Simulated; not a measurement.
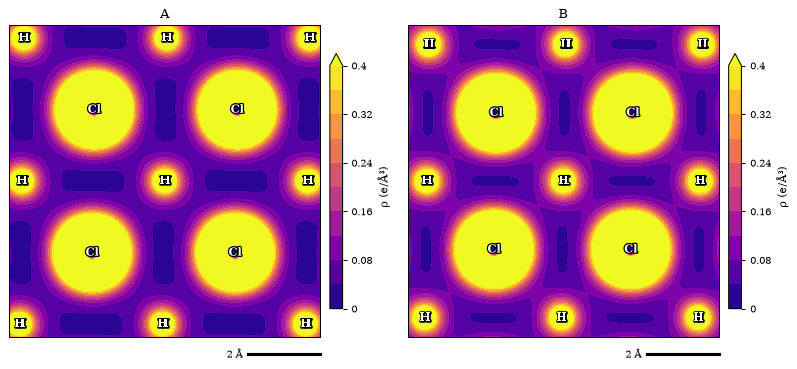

HCl. The valence charge density (pseudo) of two cells that differ in size, on the (011) plane of each (indices in the axes of the calculation cell), at one length scale and on one colour scale; one has 19.0 and the other 21.8 Å³ an atom.

Space group I4/mmm.

Computed with DFT r2SCAN, scalar-relativistic, plane waves, PAW.

### Which is the denser cell? Describe the effect of the change.

Panel B is the smaller cell, by 13 % in volume. From the larger cell to the smaller, the shortest Cl–H contact goes from 2.78 to 2.66 Å, and the density at its midpoint from 0.13 to 0.17 e/Å³; the pressure goes from −10 to −10 GPa.

Run times: of two timed runs behind this (r2SCAN single point), the shorter took 16 s of wall time and the longer 18 s, on one thread of Arm Neoverse V2. Shared hosts; development build.
